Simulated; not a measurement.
## Run report: CoO, single-point calculation (part 2 of 2)

The same run, continued: CoO (8 atoms in the cell); DFT, LDA, PAW, plane waves, scalar-relativistic; cutoff 420 eV, 3×3×3 k-mesh, Fermi–Dirac smearing of 0.03 eV, non-collinear spins. The structure derives from an entry of the Crystallography Open Database. It belongs to a series of runs on one base structure; here: moments in random directions.

Geometry of the input (Å; fractional positions):
```
4.2580  0.0000  0.0000
0.0000  4.2580  0.0000
0.0000  0.0000  4.2580
O  0.0000  0.0000  0.5000
O  0.0000  0.5000  0.0000
O  0.5000  0.0000  0.0000
O  0.5000  0.5000  0.5000
Co 0.0000  0.0000  0.0000
Co 0.0000  0.5000  0.5000
Co 0.5000  0.0000  0.5000
Co 0.5000  0.5000  0.0000
```

## What the program printed, continued
```
SCF iter  44: F=—  HF=-22464.942957 eV  |F-HF|=—  |Δ(HF+E_count)|=   4.38e-5  Δρ=8.36e-5  dr2=6.31e-7  dr2_m=1.45e-6  ethr=7.80e-7  |M|=9.93e0 ∫|m|=9.96e0 μB  |m|>n=0.0e0 m-floor=0.0e0 τ_xc=4.1e-17  ⟨swp⟩=4.0  Hψ=2385  notcnv=0
SCF iter  45: F=—  HF=-22464.942959 eV  |F-HF|=—  |Δ(HF+E_count)|=   1.88e-6  Δρ=1.67e-5  dr2=2.63e-8  dr2_m=5.53e-8  ethr=1.09e-10  |M|=9.93e0 ∫|m|=9.96e0 μB  |m|>n=0.0e0 m-floor=0.0e0 τ_xc=4.2e-17  ⟨swp⟩=7.8  Hψ=6212  notcnv=0
SCF iter  46: F=—  HF=-22464.942959 eV  |F-HF|=—  |Δ(HF+E_count)|=   6.64e-8  Δρ=8.54e-6  dr2=4.93e-8  dr2_m=7.42e-9  ethr=2.85e-11  |M|=9.93e0 ∫|m|=9.96e0 μB  |m|>n=0.0e0 m-floor=0.0e0 τ_xc=4.0e-17  ⟨swp⟩=5.0  Hψ=5441  notcnv=0
SCF iter  47: F=-22464.942959 eV  HF=-22464.942959 eV  |F-HF|=1.56e-10  |Δ(HF+E_count)|=   2.46e-9  Δρ=1.59e-6  dr2=2.21e-10  dr2_m=5.59e-10  ethr=2.85e-11  |M|=9.93e0 ∫|m|=9.96e0 μB  |m|>n=0.0e0 m-floor=0.0e0 τ_xc=4.1e-17  ⟨swp⟩=5.0  Hψ=4524  notcnv=0
SCF iter  48: F=-22464.942959 eV  HF=-22464.942959 eV  |F-HF|=1.53e-10  |Δ(HF+E_count)|=    0.00e0  Δρ=1.59e-6  dr2=2.21e-10  dr2_m=5.59e-10  ethr=1.00e-12  |M|=9.93e0 ∫|m|=9.96e0 μB  |m|>n=0.0e0 m-floor=0.0e0 τ_xc=4.1e-17  ⟨swp⟩=4.0  Hψ=4813  notcnv=0
SCF 1 converged in 48 iterations: F = -22464.942959 eV  dr2 = 2.21e-10
  greatest PAW one-centre occupation: 1.002 electrons in one spin orbital (limit 2), on the Co atom at site 4 (counted from 0), in its partial waves of l = 1
```

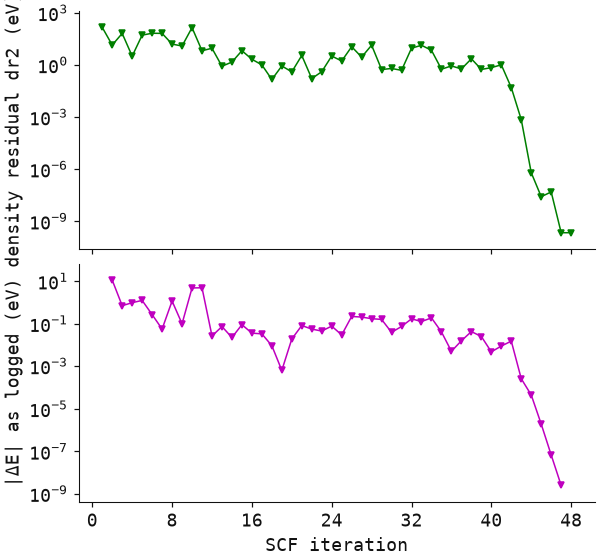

Convergence of the self-consistent field: density residual dr2 and size of the energy change against the SCF iteration. The residual falls unevenly and jumps up by a factor of two or more 12 times on the way down.

```
SCF converged after 48 iterations
Stability not told: the SCF's own minimisation came to no verdict on its close; the lowest value that the minimisation read is 1.3e-2 (residual 1.2e-3): no lower mode is shown, and none is ruled out
Magnetization: |M| = 9.9259 μB,  M = (-8.2573, -5.3848, -1.1596) μB
Absolute magnetization: 9.9592 μB (∫|m|, with the PAW one-centre terms)
  site 0: m = (-0.3031, -0.1977, -0.0426) μB, |m| = 0.3644 μB  (R = 0.88 Å)
  site 1: m = (-0.1991, -0.1299, -0.0280) μB, |m| = 0.2394 μB  (R = 0.88 Å)
  site 2: m = (-0.1992, -0.1299, -0.0280) μB, |m| = 0.2394 μB  (R = 0.88 Å)
  site 3: m = (-0.1991, -0.1299, -0.0280) μB, |m| = 0.2394 μB  (R = 0.88 Å)
  site 4: m = (-2.0732, -1.3520, -0.2910) μB, |m| = 2.4921 μB  (R = 0.88 Å)
  site 5: m = (-2.0731, -1.3520, -0.2912) μB, |m| = 2.4921 μB  (R = 0.88 Å)
  site 6: m = (-2.0732, -1.3519, -0.2912) μB, |m| = 2.4921 μB  (R = 0.88 Å)
  site 7: m = (-0.7879, -0.5138, -0.1106) μB, |m| = 0.9471 μB  (R = 0.88 Å)
Free energy (F): -22464.942959 eV
Harris-Foulkes:  -22464.942959 eV  (|F-HF|=1.53e-10)
Internal energy: -22464.902332 eV  (E = F + TS)
E sigma→0 (E₀):  -22464.922646 eV
Entropy (-TS):   -0.040626 eV (-5.078 meV/atom)
Fermi energy:    13.554552 eV
--- Per-component energies (eV) ---
  E_band       = -1234.376941
  E_kinetic    = 2465.298360
  E_local      = -13742.653598  (includes V_loc(G=0)·N_el)
  E_nonlocal   = 2079.585509
  E_hartree    = 5622.911380
  E_xc         = -902.259040
  E_vxc        = -1167.560708  (∫ρ·V_xc dr)
  E_paw        = -6408.011199  (= ΣΔE_a)
  E_vpaw       = -2114.880407  (= ΣTr[D̂ρ^β])
  E_aug_tail   = 0.009979  (compensation charges beyond the density's cutoff)
  E_ewald      = -11581.844411
  E_core_change = 2.060688  (= ΣΔE_core)
  E_smearing   = -0.040626  (= −TS)
  E_closure    = 0.000000  (closes the sum)
  Σ components = -22464.942959   (vs F -22464.942959, Δ=0.00e0)
--- Forces (eV/Å), atoms counted from 1 ---
  atom   1  O      0.00000000     0.00000000     0.00000000
  atom   2  O      0.00000000     0.00000000     0.00000000
  atom   3  O      0.00000000     0.00000000     0.00000000
  atom   4  O      0.00000000     0.00000000     0.00000000
  atom   5  Co     0.00000000     0.00000000     0.00000000
  atom   6  Co     0.00000000     0.00000000     0.00000000
  atom   7  Co    -0.00000000     0.00000000     0.00000000
  atom   8  Co     0.00000000     0.00000000     0.00000000
  max |Σ_I F_I| component: 1.53e-26 eV/Å
--- Stress (GPa, compression-positive) ---
      -21.886671       0.000000       0.000000
        0.000000     -21.886672       0.000000
        0.000000       0.000000     -21.886669
  P = ⅓ Tr σ = -21.8867 GPa (-218.867 kbar)
--- Band table (eV; the first three rows and the last of 8) ---
  k-point 0: bands = ["-82.5430", "-82.5393", "-82.5393", "-81.1145", "-80.0164", "-79.6034", "-79.5993", "-79.5993", "-46.2313", "-46.2313", "-46.2313", "-46.2142", "-46.2142", "-46.2142", "-46.2057", "-46.2057", "-46.2057", "-44.8211", "-44.8211", "-44.8211", "-43.7555", "-43.7555", "-43.7555", "-43.3797", "-43.3797", "-43.3797", "-43.3641", "-43.3641", "-43.3641", "-43.3494", "-43.3494", "-43.3494", "-6.6162", "-6.1874", "-5.3229", "-5.3229", "-5.2630", "-4.8849", "-4.8849", "-4.6598", "6.4966", "6.4966", "6.4966", "6.8900", "6.8900", "6.8900", "8.9346", "8.9346", "8.9346", "9.0011", "9.0011", "9.0011", "9.4048", "9.4048", "9.4048", "9.4457", "9.4457", "9.4457", "9.6111", "9.6111", "9.6111", "10.1846", "10.1846", "10.1846", "10.4854", "10.4854", "10.5551", "10.5551", "10.5551", "10.6855", "10.6855", "10.6855", "10.7262", "10.9805", "10.9805", "11.2619", "11.2619", "11.2619", "11.3045", "11.3737", "11.3737", "11.3737", "12.1945", "12.1945", "12.1945", "12.2872", "12.2872", "12.4221", "12.4221", "12.4221", "12.8973", "12.8973", "13.4372", "13.4372", "13.6379", "13.6557", "13.6557", "13.6557", "13.7461", "13.7461", "13.7461", "14.0023", "14.0023", "14.1277", "14.4002", "14.8858", "19.0753", "19.0753", "19.4099", "19.8413", "19.8413", "19.8638"]
  k-point 1: bands = ["-82.5422", "-82.5401", "-82.5393", "-81.1145", "-80.0164", "-79.6026", "-79.6002", "-79.5993", "-46.2282", "-46.2282", "-46.2251", "-46.2152", "-46.2152", "-46.2144", "-46.2121", "-46.2077", "-46.2077", "-44.8214", "-44.8211", "-44.8211", "-43.7553", "-43.7553", "-43.7553", "-43.3762", "-43.3762", "-43.3731", "-43.3650", "-43.3650", "-43.3643", "-43.3571", "-43.3522", "-43.3522", "-6.2525", "-5.8188", "-5.5848", "-5.2385", "-5.1985", "-5.1296", "-4.8045", "-4.6275", "6.3849", "6.7950", "6.7950", "6.9665", "7.2413", "7.2413", "7.6085", "7.6332", "7.7401", "7.7401", "7.8551", "8.3083", "8.3083", "8.3472", "8.4437", "8.5726", "8.9775", "8.9775", "9.3810", "9.3811", "9.5326", "9.5326", "9.7920", "10.0768", "10.0768", "10.3691", "10.5487", "10.7978", "10.8057", "10.8057", "11.1518", "11.3024", "11.3025", "11.3742", "11.4354", "11.4354", "11.5369", "11.6889", "11.8749", "11.9775", "12.1191", "12.1860", "12.2869", "12.3146", "12.3146", "12.4907", "12.4907", "12.9681", "13.0034", "13.1505", "13.1505", "13.4099", "13.4985", "13.4985", "13.6561", "13.6921", "13.7012", "13.7012", "13.7468", "13.8261", "13.9830", "14.1660", "14.4591", "14.5786", "16.6090", "17.2579", "19.1597", "19.8639", "20.5370", "20.7558", "21.3115", "21.3283"]
  k-point 2: bands = ["-82.5422", "-82.5401", "-82.5393", "-81.1145", "-80.0164", "-79.6026", "-79.6002", "-79.5993", "-46.2282", "-46.2282", "-46.2251", "-46.2152", "-46.2152", "-46.2144", "-46.2121", "-46.2077", "-46.2077", "-44.8214", "-44.8211", "-44.8211", "-43.7553", "-43.7553", "-43.7553", "-43.3762", "-43.3762", "-43.3731", "-43.3650", "-43.3650", "-43.3643", "-43.3571", "-43.3522", "-43.3522", "-6.2525", "-5.8188", "-5.5848", "-5.2385", "-5.1985", "-5.1296", "-4.8045", "-4.6275", "6.3849", "6.7950", "6.7950", "6.9665", "7.2413", "7.2413", "7.6085", "7.6332", "7.7401", "7.7401", "7.8551", "8.3083", "8.3083", "8.3472", "8.4437", "8.5726", "8.9775", "8.9775", "9.3810", "9.3810", "9.5326", "9.5326", "9.7920", "10.0768", "10.0768", "10.3691", "10.5487", "10.7978", "10.8057", "10.8057", "11.1518", "11.3025", "11.3025", "11.3742", "11.4354", "11.4354", "11.5369", "11.6889", "11.8749", "11.9775", "12.1191", "12.1860", "12.2869", "12.3146", "12.3146", "12.4907", "12.4907", "12.9681", "13.0034", "13.1505", "13.1505", "13.4099", "13.4985", "13.4985", "13.6561", "13.6921", "13.7012", "13.7012", "13.7468", "13.8261", "13.9830", "14.1660", "14.4591", "14.5786", "16.6090", "17.2579", "19.1597", "19.8639", "20.5370", "20.7558", "21.3115", "21.3283"]
  k-point 7: bands = ["-82.5411", "-82.5402", "-82.5402", "-81.1145", "-80.0164", "-79.6013", "-79.6003", "-79.6003", "-46.2376", "-46.2246", "-46.2246", "-46.2241", "-46.2125", "-46.2125", "-46.2070", "-46.2060", "-46.2060", "-44.8213", "-44.8212", "-44.8212", "-43.7558", "-43.7558", "-43.7554", "-43.3841", "-43.3754", "-43.3754", "-43.3745", "-43.3580", "-43.3580", "-43.3556", "-43.3503", "-43.3503", "-5.6887", "-5.3380", "-5.3380", "-5.2753", "-5.2547", "-4.9167", "-4.9167", "-4.6767", "5.7023", "5.7023", "5.7364", "6.1275", "6.1617", "6.2463", "6.2463", "6.6560", "7.3942", "7.3991", "7.3991", "7.6412", "7.7679", "7.7679", "8.0245", "8.0245", "8.2188", "8.2188", "8.4072", "8.6872", "8.6872", "8.7300", "8.9582", "8.9582", "10.8574", "10.8574", "11.0450", "11.1168", "11.1168", "11.1528", "11.3831", "11.3831", "11.4661", "12.2270", "12.2481", "12.2481", "12.9368", "12.9368", "12.9652", "12.9690", "12.9690", "13.0037", "13.0097", "13.1612", "13.1612", "13.1859", "13.1859", "13.3018", "13.4362", "13.4362", "13.5194", "13.6321", "13.6944", "13.6944", "13.9078", "13.9078", "14.7558", "14.7558", "15.2123", "15.2340", "15.2341", "15.2945", "15.3357", "15.3357", "17.8857", "18.3478", "19.6840", "19.6842", "19.6842", "20.1523", "20.1523", "20.1769"]
```

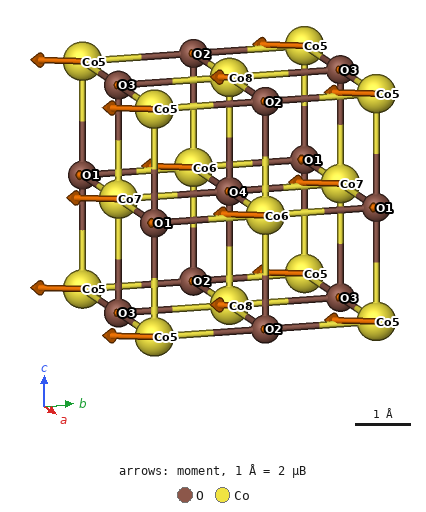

Magnetic moments of the sites as orange arrows (ball-and-stick view of the cell of the calculation, seen slightly off an axis; atoms are numbered from 1 in the order of the input); small moments hardly show. Site moments: Co5, Co6, Co7 (2.49 μB); Co8 (0.95 μB); O1 (0.36 μB); O2, O3, O4 (0.24 μB). They are counted near the atoms and needn't add up to the moment of the cell.

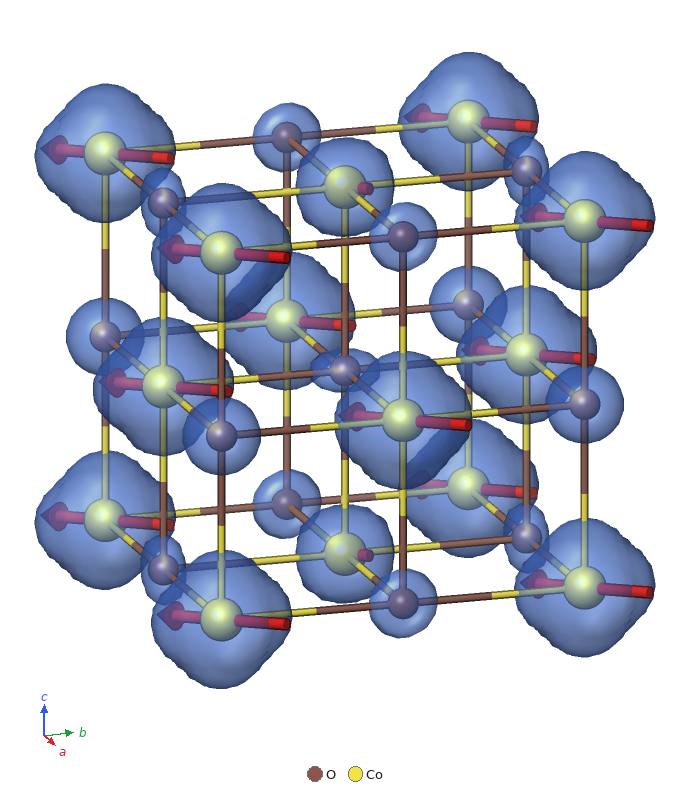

Isosurface of the size of the magnetisation density at 0.3 e/Å³ (blue), with the spin moments of the magnetic sites as arrows; seen slightly off an axis. The outline is the calculation cell. Spin moments: Co 0.9 to 2.5 μB. The plotted fields are those of the smooth pseudo-waves, so they aren't physical inside the PAW spheres.

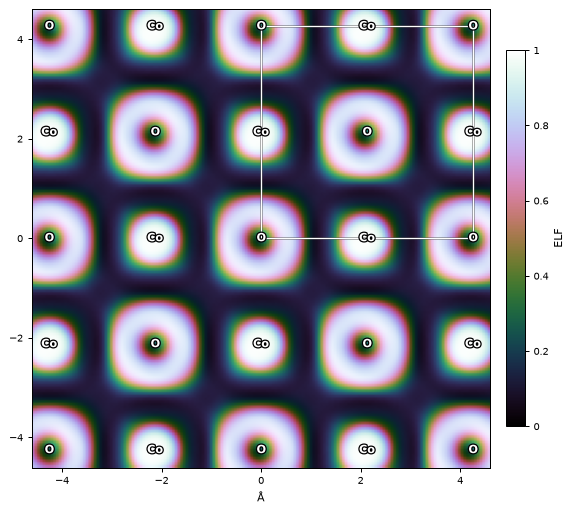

Electron localisation function on the (010) plane of the calculation cell. Atoms in the plane: O and Co. Co–O (2.13 Å): the ELF is about 0.10 at the midpoint; a polar contact without a shared pair, in a metal. The strong features right at Co lie inside the PAW spheres (semicore, d or f shells) and say nothing about bonding.

## Summary

- outcome: converged
- space group (tolerance 0.01 Å): Fm-3m (225)
- electrons treated: 92
- free energy: −22464.9430 eV
- Fermi energy: 13.555 eV
- net moment of the cell: 9.93 μB
- integrated absolute moment: 9.96 μB
- pressure: −21.89 GPa
- largest force (length of the vector): under 0.001 eV/Å
- hardware: 4 threads of Arm Neoverse V1, 24 GiB of memory available, shared host
- wall time: 84 s (CPU time 5.5 min)
- peak memory: 0.96 GiB

## Notes

The k-point mesh may be coarse for a cell of this size, so the results may not be converged.
